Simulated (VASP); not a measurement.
**A series of single points on GdCd**

System: GdCd (2 atoms in the cell).
Method: Kohn-Sham DFT of a periodic cell, r2SCAN, VASP PAW PBE potentials, recommended, spin-polarised (VASP 6.6.1).

The 7 runs differ only in the geometry, by an even scaling of the cell at fixed fractional positions. The structure derives from a Materials Project entry.

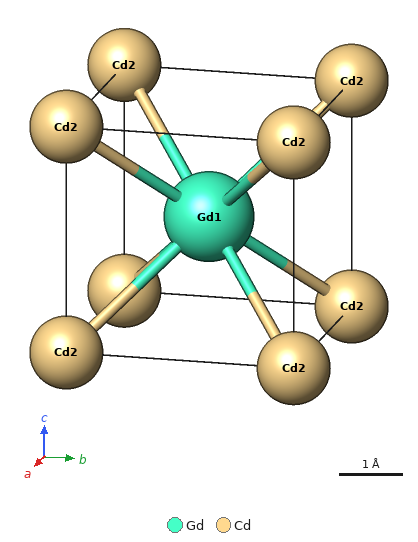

Figure 1. The structure of run 4 (ball-and-stick view of the cell of the calculation, seen slightly off an axis; atoms are numbered from 1 in the order of the input).

## INCAR of run 4
```
SYSTEM = GdCd
PREC     = Accurate       ! precision mode
ENCUT    = 520            ! plane-wave cutoff, eV
EDIFF    = 1E-6           ! SCF threshold, eV
ISMEAR   = -1             ! smearing method
SIGMA    = 0.05           ! smearing width, eV
LREAL    = .False.        ! projectors in reciprocal space
LASPH    = .True.         ! aspherical terms in the spheres
NELM     = 120            ! most SCF steps
ALGO     = Normal         ! electronic algorithm
ISIF     = 2              ! what is computed and relaxed
LWAVE    = .False.        ! write WAVECAR
LCHARG   = .False.        ! write CHGCAR
ISPIN    = 2              ! spin polarisation
MAGMOM   = 7 0            ! initial moments
LORBIT   = 11             ! projections on sites
LMAXMIX  = 6              ! l up to which the mixer works
METAGGA  = R2SCAN         ! meta-GGA
LMIXTAU  = .True.
```

## KPOINTS of run 4
```
Automatic mesh
0
Gamma
  7 7 7
  0 0 0
```

## POSCAR of run 4
```
GdCd
1.0
    3.7595867400      0.0000000000      0.0000000000
    0.0000000000      3.7595867400      0.0000000000
    0.0000000000      0.0000000000      3.7595867400
Gd Cd
1 1
Direct
    0.5000000000      0.5000000000      0.5000000000
    0.0000000000      0.0000000000      0.0000000000
```

Command:
```bash
cat potpaw_PBE.64/Gd/POTCAR potpaw_PBE.64/Cd/POTCAR > POTCAR
mpirun -np 1 vasp_std > vasp.out
```

Lattice vectors (Å) and fractional positions of run 4:
```
   3.759587    0.000000    0.000000
   0.000000    3.759587    0.000000
   0.000000    0.000000    3.759587
Gd  0.500000  0.500000  0.500000
Cd  0.000000  0.000000  0.000000
```

Run 6 has the same physical settings and fractional positions; its lattice vectors (Å) are:
```
   3.809061    0.000000    0.000000
   0.000000    3.809061    0.000000
   0.000000    0.000000    3.809061
```

## Results, with one run withheld

| run | volume per atom (Å³) | free energy per atom, from the lowest run given (meV) | pressure (GPa) |
| --- | --- | --- | --- |
| 1 | 24.976 | 19.94 | 4.10 |
| 2 | 25.507 | 8.71 | 2.57 |
| 3 | 26.039 | 2.24 | 1.24 |
| 4 | 26.570 | 0.00 | 0.02 |
| 5 | 27.101 | 1.59 | −1.09 |
| 6 | 27.633 | ? | ? |
| 7 | 28.164 | 14.73 | −2.95 |

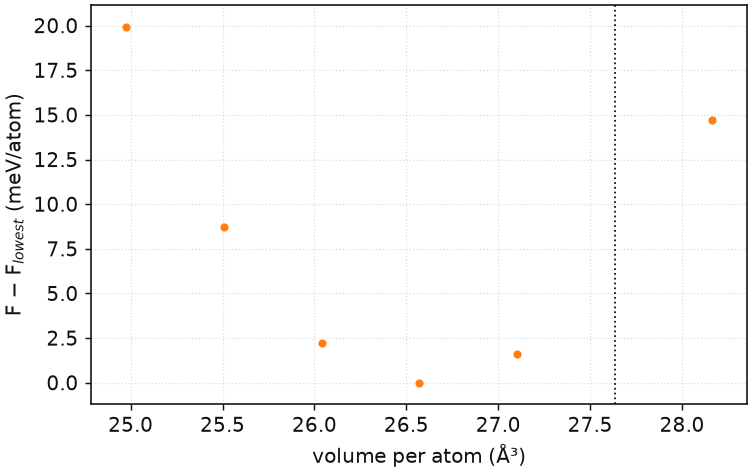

Figure 2. Free energy per atom of the runs given; the dotted line marks run 6.

Estimate the energy of run 6 from the others.

A cubic polynomial in V^(−2/3) (the Birch–Murnaghan form), fitted to the 6 runs given, misses them by at most 0.01 meV per atom. With x = V^(−2/3) − 0.11291 Å⁻², it reads F = 0.41281 + 1193.7 x + 8.5202e+05 x² + 1.3873e+06 x³ (meV per atom). At run 6 it gives 6.62 meV per atom, and the run itself gives 6.60. The slope of the fit gives a pressure −dF/dV of −2.00 GPa there, and the run prints −2.04 GPa. The fit has its minimum at 26.605 Å³ per atom, where V d²F/dV² gives 57.2 GPa: the bulk modulus at this level, since symmetry fixes the shape and the positions.

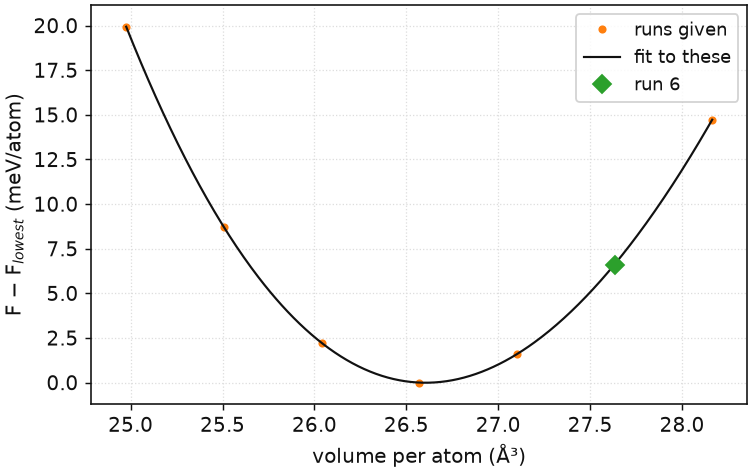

Figure 3. The fit and the withheld run.

## OSZICAR and lines of OUTCAR (run 6)
```
N       E                     dE             d eps       ncg     rms          rms(c)
DAV:   1     0.156505962869E+03    0.15651E+03   -0.12489E+04  2566   0.655E+03
DAV:   2    -0.401459839391E+02   -0.19665E+03   -0.17197E+03  2706   0.514E+02
DAV:   3    -0.654449946892E+02   -0.25299E+02   -0.24822E+02  3027   0.147E+02
DAV:   4    -0.685893307611E+02   -0.31443E+01   -0.31290E+01  3473   0.346E+01
DAV:   5    -0.689116484868E+02   -0.32232E+00   -0.32201E+00  3117   0.119E+01    0.686E+01
DAV:   6    -0.627573829567E+02    0.61543E+01   -0.38327E+01  2351   0.194E+02    0.994E+01
DAV:   7    -0.627904851572E+02   -0.33102E-01   -0.13634E+00  2971   0.107E+01    0.942E+01
[...]
DAV:  33    -0.619017719493E+02    0.11730E-04   -0.48151E-05  3157   0.133E-01    0.147E-01
DAV:  34    -0.619017822404E+02   -0.10291E-04   -0.45180E-05  2943   0.149E-01    0.109E-01
DAV:  35    -0.619017823102E+02   -0.69878E-07   -0.11347E-05  2848   0.640E-02    0.926E-02
DAV:  36    -0.619017841249E+02   -0.18147E-05   -0.35554E-06  2927   0.417E-02    0.850E-02
DAV:  37    -0.619017810125E+02    0.31124E-05   -0.24588E-05  2446   0.131E-01    0.411E-02
DAV:  38    -0.619017811064E+02   -0.93904E-07   -0.23036E-06  3161   0.108E-02    0.275E-02
DAV:  39    -0.619017821490E+02   -0.10426E-05   -0.27257E-06  2298   0.400E-02    0.953E-03
DAV:  40    -0.619017817340E+02    0.41504E-06   -0.72111E-07  2406   0.208E-02    0.796E-03
DAV:  41    -0.619017817053E+02    0.28643E-07   -0.52970E-08  1244   0.494E-03
   1 F= -.61901782E+02 E0= -.61896275E+02  d E =-.110128E-01  mag=     7.6889
[... from OUTCAR:]
  free energy    TOTEN  =       -61.90178171 eV
  energy without entropy =      -61.89076894  energy(sigma->0) =      -61.89627532
 E-fermi :   2.6890     XC(G=0): -11.0940     alpha+bet : -8.3689
  free  energy   TOTEN  =       -61.9017817053 eV
  energy  without entropy=      -61.8907689352  energy(sigma->0) =      -61.89627532
```

Wall time of the runs with 2 atoms in the input: r2SCAN single point, 5.7 min; r2SCAN equation of state (6 runs), 5.5 to 9.3 min each. They ran on one MPI rank of Intel Xeon Platinum 8259CL (Skylake/Cascade Lake). The times give a sense of scale, and aren't a controlled comparison. The hosts were shared with other jobs, which can slow a run.
